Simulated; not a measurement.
# CaF$_{2}$: geometry relaxation

- system: CaF$_{2}$ (Fm-3m, 3 atoms in the cell)
- method: DFT PBE, scalar-relativistic, plane waves, PAW, no spin polarisation

The structure was made by a generator, so it may or may not be a known phase. Figures and captions count atoms from 1; the log counts them from 0 in places.

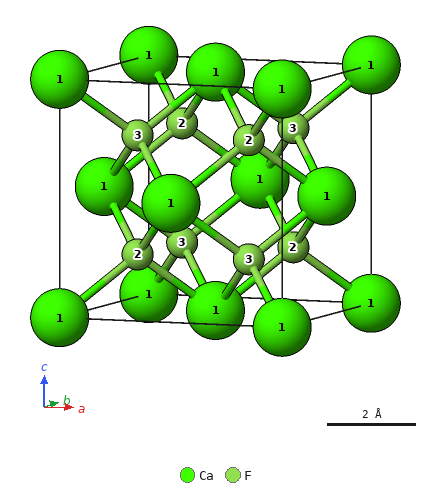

Fig. 1: The starting structure (ball-and-stick view of the cell 4 times as large as that of the calculation, set on its symmetry axes, seen slightly off an axis; atoms are numbered from 1 in the order of the input). An atom can appear more than once, as a periodic image. Near neighbours in the periodic cell (some may lie outside the picture): Ca has 8 F at 2.39 Å; F has 4 Ca at 2.39 Å.

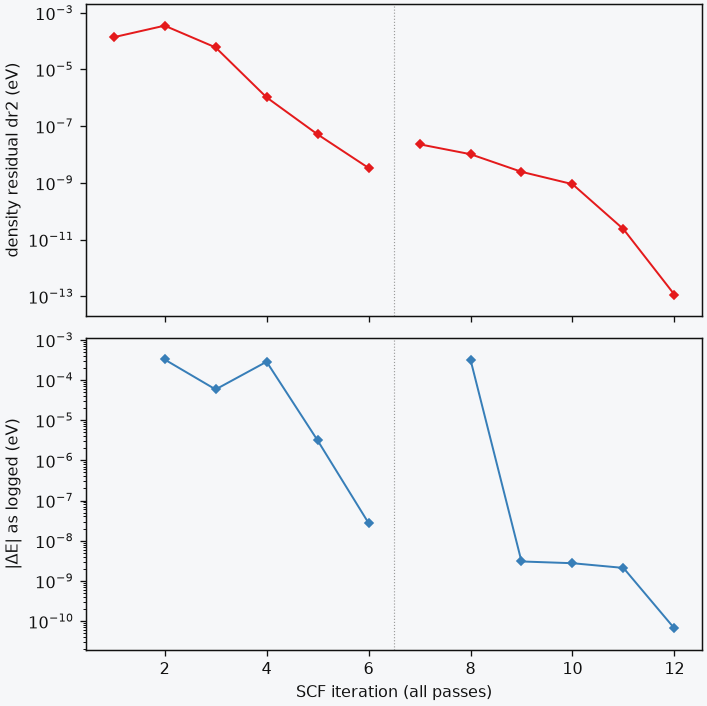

Fig. 2: Convergence of the self-consistent field: density residual dr2 and size of the energy change against the SCF iteration. The dotted lines part the SCF passes of the relaxation: geometry steps, rejected trials and re-solves on a re-selected basis. The passes take 6 and 6 iterations.

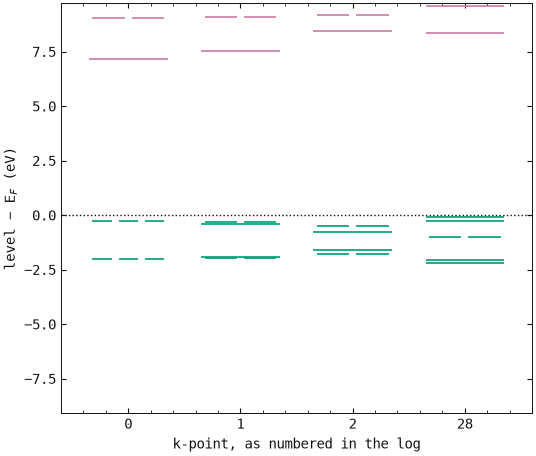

Fig. 3: Kohn–Sham levels near the Fermi level (dotted) at the few k-points that the log prints; levels within 0.02 eV of each other stand side by side. Among these points the highest filled and lowest empty levels are 7.23 eV apart; the gap on the full mesh, 7.14 eV, has an edge at a point that isn't printed.

The input that produced these results follows, with the program's output.

The input
```yaml
crystal:
  lattice:
    - [0.0, 2.755388891, 2.755388891]
    - [2.755388891, 0.0, 2.755388891]
    - [2.755388891, 2.755388891, 0.0]
  atoms:
    - { symbol: Ca, position: [0.0, 0.0, 0.0] }
    - { symbol: F, position: [0.25, 0.25, 0.25] }
    - { symbol: F, position: [0.75, 0.75, 0.75] }
basis:
  ecutwfc: 420
kpoints:
  mp_grid: { grid: [8, 8, 8] }
hamiltonian:
  xc: pbe
scf:
  occupations: { method: fixed }
output:
  forces: true
  stress: true
  eigenvalues: true
relax:
  adjacent_minimum: "off"
  f_tol: 0.001
  max_steps: 60
  cell: { stress_tol: 0.01 }
```

Run as:
```bash
dft run input.yaml --threads 1 --pin off --max-ram 2560MiB --backend cpu --events-out ev --progress --plain --runs-dir out
```

The program's output
```
Engine: dft, x86_64-unknown-linux-gnu
Pseudopotentials: kind: paw
Pseudopotential: Ca, paw, valence charge 10, recommended cutoff 420 eV (normal), Ca.paw
Pseudopotential: F, paw, valence charge 7, recommended cutoff 420 eV (normal), F.paw
Functional definition: PBE
  parameter kappa = 0.804
  parameter beta = 0.06672455060314922
  exchange = pbe_x(kappa = kappa, mu = beta*pi^2/3)
  correlation = pbe_c(beta = beta)
Crystal: 3 atoms, lattice volume = 41.839 Å³
Basis set: ecut = 420 eV, 869 PW (Γ), exchange–correlation on 54×54×54 points (8 copies of the dense FFT grid, shifted against one another)
Bands: 16, of which v1, the nominal top of the filled ones, is band 12 counted from 1 (11 counted from 0)
Symmetry: 48 space group operations
Space group: Fm-3m (ITA 225), of the structure as read, at distance tolerance 3.5e-5 Å
k-points: 29 of 512
Non-local potential: Ca, projectors of the file, l = 0: 3, l = 1: 2, l = 2: 2
Non-local potential: F, projectors of the file, l = 0: 2, l = 1: 2, l = 2: 1
PAW form: soft (Blöchl's): semilocal exchange-correlation on the pseudo side does not see the compensation charge
PAW one-centre angular grid: Ca, 110 points (default); XC on 64 Gauss nodes
PAW one-centre angular grid: F, 110 points (default); XC on 64 Gauss nodes
Initial density: superposition of atomic densities (neutral atoms: chi_scale 0, normalization atom), corrected by the library's trained network
Initial wavefunctions: pseudopotential atomic-orbital guess
Functional: x = pbe(κ = 0.804, μ = 0.2195149727645171), c = pbe(β = 0.06672455060314922)
SCF iter   1: F=—  HF=-3439.810820 eV  |F-HF|=—  |Δ(HF+E_count)|=         —  Δρ=7.48e-4  dr2=1.36e-4  ethr=1.77e-3  ⟨swp⟩=4.3  Hψ=2343  notcnv=0  defer=28
preconditioner: auto → none  [insulator: Δε(μ)=7.144 eV  Ē_g=18.285 eV  n_scr=14 (ndim 8)  ℏωp=26.9 eV  f_vac=0.127  ε∞_Penn≈3.2]
SCF iter   2: F=—  HF=-3439.811143 eV  |F-HF|=—  |Δ(HF+E_count)|=   3.23e-4  Δρ=1.06e-3  dr2=3.48e-4  ethr=5.69e-7  ⟨swp⟩=2.3  Hψ=1113  notcnv=0  defer=55
SCF iter   3: F=—  HF=-3439.811085 eV  |F-HF|=—  |Δ(HF+E_count)|=   5.81e-5  Δρ=4.13e-4  dr2=5.94e-5  ethr=5.69e-7  ⟨swp⟩=2.0  Hψ=660  notcnv=0  defer=46
SCF iter   4: F=—  HF=-3439.810801 eV  |F-HF|=—  |Δ(HF+E_count)|=   2.84e-4  Δρ=6.74e-5  dr2=1.03e-6  ethr=2.48e-7  ⟨swp⟩=2.0  Hψ=786  notcnv=0  defer=49
iter 5 did not close the SCF: its close was put off for the readings that it lacked (scf_convergence_deferred on its scf_iter line)
SCF iter   5: F=-3439.810804 eV  HF=-3439.810804 eV  |F-HF|=5.18e-9  |Δ(HF+E_count)|=   3.14e-6  Δρ=1.52e-5  dr2=5.11e-8  ethr=4.29e-9  ⟨swp⟩=2.0  Hψ=812  notcnv=0  defer=49
SCF iter   6: F=-3439.810804 eV  HF=-3439.810804 eV  |F-HF|=9.60e-11  |Δ(HF+E_count)|=   2.75e-8  Δρ=3.34e-6  dr2=3.34e-9  ethr=2.13e-10  ⟨swp⟩=4.2  Hψ=2612  notcnv=0
SCF 1 converged in 6 iterations: F = -3439.810804 eV  dr2 = 3.34e-9
  greatest PAW one-centre occupation: 0.995 electrons in one spin orbital (limit 2), on the Ca atom at site 0 (counted from 0), in its partial waves of l = 0
relax step   1: F+E_penalty+E_count = -3439.81080425 eV  Δ(F+E_penalty+E_count) = +0.000e0 eV  max|allowed force component| = 3.084e-18 eV/Å  Δτ_max = 0.0000 Å  P = +0.009 GPa  Ω = 41.839 Å³  (6 SCF iters, dr2 threshold 1.00e-7 eV, accepted)
Initial density: handed on by an earlier stage of this run
Initial wavefunctions: pseudopotential atomic-orbital guess (no wavefunctions were taken with the density)
iter 1 solved again at ethr=8.03e-7 eV; its pass at ethr=3.10e-3 eV (dr2=1.93e-4 eV) is discarded
SCF iter   1: F=—  HF=-3439.811123 eV  |F-HF|=—  |Δ(HF+E_count)|=         —  Δρ=1.29e-5  dr2=2.28e-8  ethr=8.03e-7  ⟨swp⟩=2.2  Hψ=3408  notcnv=0  defer=54
eigensolver tolerance schedule: the retry pair's looser diagonalisation over-reported the residual by 8457.24 of it (diagonalisation noise at an unbounded share of the residual, at the tolerance the schedule requests for it); recorded, not acted on — ethr = c·dr2/N_el stays at c = 1.0e-1
preconditioner: auto → none  [insulator: Δε(μ)=7.143 eV  Ē_g=18.287 eV  n_scr=14 (ndim 8)  ℏωp=26.9 eV  f_vac=0.129  ε∞_Penn≈3.2]
SCF iter   2: F=—  HF=-3439.810804 eV  |F-HF|=—  |Δ(HF+E_count)|=   3.19e-4  Δρ=7.39e-6  dr2=1.02e-8  ethr=9.49e-11  ⟨swp⟩=3.1  Hψ=1103  notcnv=0  defer=28
SCF iter   3: F=—  HF=-3439.810804 eV  |F-HF|=—  |Δ(HF+E_count)|=   3.04e-9  Δρ=4.23e-6  dr2=2.44e-9  ethr=4.27e-11  ⟨swp⟩=2.7  Hψ=835  notcnv=0  defer=28
SCF iter   4: F=—  HF=-3439.810804 eV  |F-HF|=—  |Δ(HF+E_count)|=   2.75e-9  Δρ=2.68e-6  dr2=8.96e-10  ethr=1.02e-11  ⟨swp⟩=2.0  Hψ=741  notcnv=0  defer=28
SCF iter   5: F=—  HF=-3439.810804 eV  |F-HF|=—  |Δ(HF+E_count)|=   2.10e-9  Δρ=4.50e-7  dr2=2.32e-11  ethr=3.73e-12  ⟨swp⟩=2.0  Hψ=790  notcnv=0  defer=28
SCF iter   6: F=-3439.810804 eV  HF=-3439.810804 eV  |F-HF|=4.55e-13  |Δ(HF+E_count)|=  6.55e-11  Δρ=2.91e-8  dr2=1.14e-13  ethr=1.00e-12  ⟨swp⟩=6.6  Hψ=2988  notcnv=0
SCF 2 converged in 6 iterations: F = -3439.810804 eV  dr2 = 1.14e-13
relax step   2: F+E_penalty+E_count = -3439.81080425 eV  Δ(F+E_penalty+E_count) = -1.938e-9 eV  max|allowed force component| = 2.313e-18 eV/Å  Δτ_max = 0.0000 Å  P = +0.009 GPa  Ω = 41.839 Å³  stress off target by 8.87e-3 GPa  SCF on the basis re-selected at this cell (its energy is not comparable with the rows above)  (6 SCF iters)
basis re-selected at this cell: Δ(F+E_penalty+E_count) = -1.938e-9 eV, ΔP = +0.000 GPa vs the last step (what re-selecting the basis moved, of the pressure what is left beyond the Pulay correction that the steps carried, after the strain that the cell walked since its last selection, with what the two solves' SCF thresholds leave and, on support functions, any second-order correction that the steps lacked; it is no measure of the basis error at this ecutwfc). This SCF's stress stands 8.87e-3 GPa from its target on what of the cell is left free (relax.cell.stress_tol is 1.00e-2 GPa) and its largest allowed force component is 2.31e-18 eV/Å (relax.f_tol is 1.00e-3 eV/Å): within both
SCF converged after 6 iterations
Free energy (F): -3439.810804 eV
Harris-Foulkes:  -3439.810804 eV  (|F-HF|=4.55e-13)
Internal energy: -3439.810804 eV  (E = F + TS)
E sigma→0 (E₀):  -3439.810804 eV
Fermi energy:    3.073534 eV
--- Per-component energies (eV) ---
  E_band       = -192.952684
  E_kinetic    = 693.070276
  E_local      = -1810.334015  (includes V_loc(G=0)·N_el)
  E_nonlocal   = 210.006631
  E_hartree    = 644.652587
  E_xc         = -298.819885
  E_vxc        = -378.289096  (∫ρ·V_xc dr)
  E_paw        = -1259.457817  (= ΣΔE_a)
  E_vpaw       = -196.715743  (= ΣTr[D̂ρ^β])
  E_aug_tail   = 0.004085  (compensation charges beyond the density's cutoff)
  E_ewald      = -1618.932665
  E_smearing   = -0.000000  (= −TS)
  E_closure    = -0.000000  (closes the sum)
  Σ components = -3439.810804   (vs F -3439.810804, Δ=0.00e0)
--- Forces (eV/Å), atoms counted from 1 ---
  atom   1  Ca     0.00000000     0.00000000    -0.00000000
  atom   2  F      0.00000000     0.00000000     0.00000000
  atom   3  F      0.00000000     0.00000000     0.00000000
  max |Σ_I F_I| component: 4.63e-18 eV/Å
--- Stress (GPa, compression-positive) ---
        0.008870       0.000000      -0.000000
       -0.000000       0.008870       0.000000
       -0.000000       0.000000       0.008870
  P = ⅓ Tr σ = 0.0089 GPa (0.089 kbar)
--- Band table (eV; the first three rows and the last of 29) ---
  k-point 0: bands = ["-33.0900", "-16.7894", "-16.0614", "-14.0277", "-14.0277", "-14.0277", "1.0513", "1.0513", "1.0513", "2.8219", "2.8219", "2.8219", "10.2163", "12.1378", "12.1378", "14.0883"]
  k-point 1: bands = ["-33.0858", "-16.8273", "-16.0981", "-14.0331", "-14.0331", "-13.9619", "1.1186", "1.1186", "1.1707", "2.6477", "2.7536", "2.7536", "10.6100", "12.1677", "12.1677", "13.9458"]
  k-point 2: bands = ["-33.0758", "-16.8911", "-16.2174", "-14.0462", "-14.0462", "-13.7974", "1.2951", "1.2951", "1.4517", "2.2816", "2.5779", "2.5779", "11.5087", "12.2394", "12.2394", "13.7178"]
  k-point 28: bands = ["-33.0521", "-16.7737", "-16.7737", "-14.1214", "-13.7077", "-13.7077", "0.8918", "1.0077", "2.0615", "2.0615", "2.8083", "2.9872", "11.4352", "12.6870", "12.8451", "12.8451"]
--- Relaxed structure (1 steps of the walk, 1 accepted, 1 SCFs on fresh bases) ---
  F+E_penalty+E_count = -3439.81080425 eV   max|allowed force component| = 2.313e-18 eV/Å   (the final SCF, on the basis selected at the relaxed cell)
  cell:  # Å, volume = 41.8388 Å³
    - [0.0, 2.755388891, 2.755388891]
    - [2.755388891, 0.0, 2.755388891]
    - [2.755388891, 2.755388891, 0.0]
  atoms:
    - { symbol: Ca, position: [0.0, 0.0, 0.0] }
    - { symbol: F, position: [0.25, 0.25, 0.25] }
    - { symbol: F, position: [0.7500000000000001, 0.7500000000000001, 0.7500000000000001] }
```

Trajectory as extended XYZ (Å, eV, eV/Å), 2 frames, from step=1 to step=2
```
3
Lattice="0.0000 2.7554 2.7554 2.7554 0.0000 2.7554 2.7554 2.7554 0.0000" Properties=species:S:1:pos:R:3:forces:R:3 step=1 energy=-3439.81080 pressure_GPa=0.01
Ca    0.0000    0.0000    0.0000    0.0000   0.0000   0.0000
F     1.3777    1.3777    1.3777    0.0000   0.0000   0.0000
F     4.1331    4.1331    4.1331    0.0000   0.0000   0.0000
3
Lattice="0.0000 2.7554 2.7554 2.7554 0.0000 2.7554 2.7554 2.7554 0.0000" Properties=species:S:1:pos:R:3:forces:R:3 step=2 energy=-3439.81080 pressure_GPa=0.01
Ca    0.0000    0.0000    0.0000    0.0000   0.0000   0.0000
F     1.3777    1.3777    1.3777    0.0000   0.0000   0.0000
F     4.1331    4.1331    4.1331    0.0000   0.0000   0.0000
```

Results in brief

```tsv
quantity	value
outcome	converged
space group (tolerance 0.01 Å)	Fm-3m (225)
electrons treated	24
free energy	−3439.8108 eV
Fermi energy	3.074 eV
gap on the k-point mesh	7.14 eV
pressure	0.01 GPa
final volume	41.84 Å³
largest force (length of the vector) at the end	under 0.001 eV/Å
final cell	a = 3.897 Å, b = 3.897 Å, c = 3.897 Å, α = 60.00°, β = 60.00°, γ = 60.00°
hardware	1 thread of Intel Xeon @ 2.70GHz, 189 GiB of memory available, shared host
wall time	3.1 s
peak memory	0.32 GiB
```
